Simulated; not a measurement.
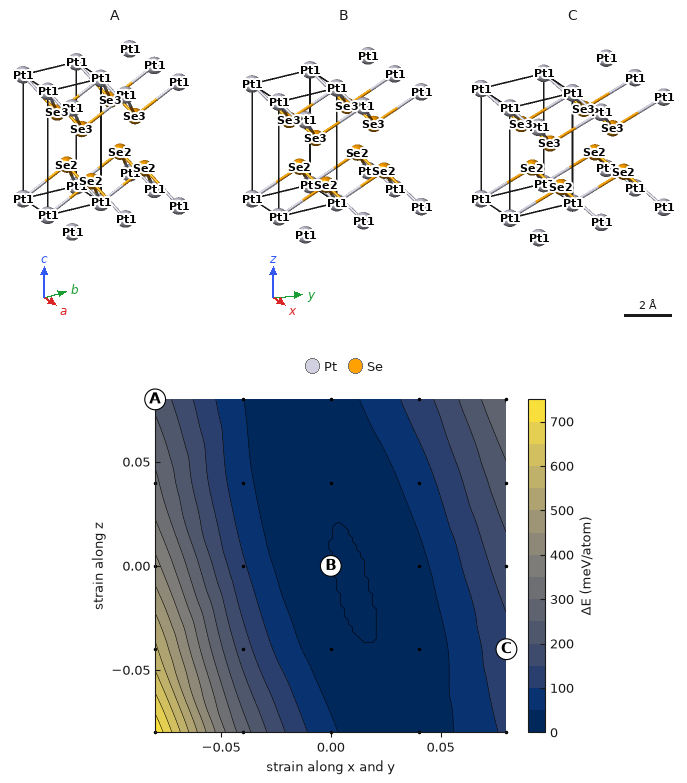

A scan of solid PtSe$_{2}$ (P-3m1): the cell is strained equally along x and y and separately along z, with the atoms kept at their fractional coordinates. x, y and z are the Cartesian axes of the input. The map is interpolated between the computed points (dots). The lettered frames are marked on it. The picture is a ball-and-stick view of the cell of the calculation, repeated 2 × 2 × 1 with one cell outlined, seen slightly off an axis.

Level of theory: DFT PBEsol, scalar-relativistic, plane waves, PAW. Set-up: plane-wave cutoff 420 eV; k-point mesh 12 × 12 × 10; occupations gaussian; smearing width 0.15 eV; no spin polarisation. Energies (free energies at the smearing named) are counted from the cell as listed in its source, which wasn't relaxed.

Where is the lowest point of the map, and what else does it tell?

Answer. In pairs of (strain along x and y; strain along z): the lowest computed point lies at (0.000, 0.000) (0 meV/atom), the highest at (−0.080, −0.080) (744 meV/atom). The valley is tilted: raising the in-plane strain is made harder by raising the strain along z. Over the ranges scanned the energy rises more along the first axis, the in-plane strain. The pressure runs from −16.0 GPa at (0.080, 0.080) to 64.0 GPa at (−0.080, −0.080). The frames lie at A (−0.080, 0.080): 236 meV/atom, B (0.000, 0.000): 0 meV/atom, C (0.080, −0.040): 135 meV/atom.

Limits of the set-up: without a dispersion correction the spacing of layers or molecules that only dispersion holds together is unreliable.

Timing: 25 of the runs behind this (PBEsol single point; inputs of 3 atoms) needed 6.3 to 23 s of wall time each (median 14 s), on one thread of Arm Neoverse V1 or Intel Xeon 6975P-C (Granite Rapids). Launch command: `dft run input.yaml --threads 1 --pin off --max-ram 2560MiB --backend cpu --events-out ev --progress --plain --runs-dir out`. The hosts were shared, so the times are rough. The program was a development build.
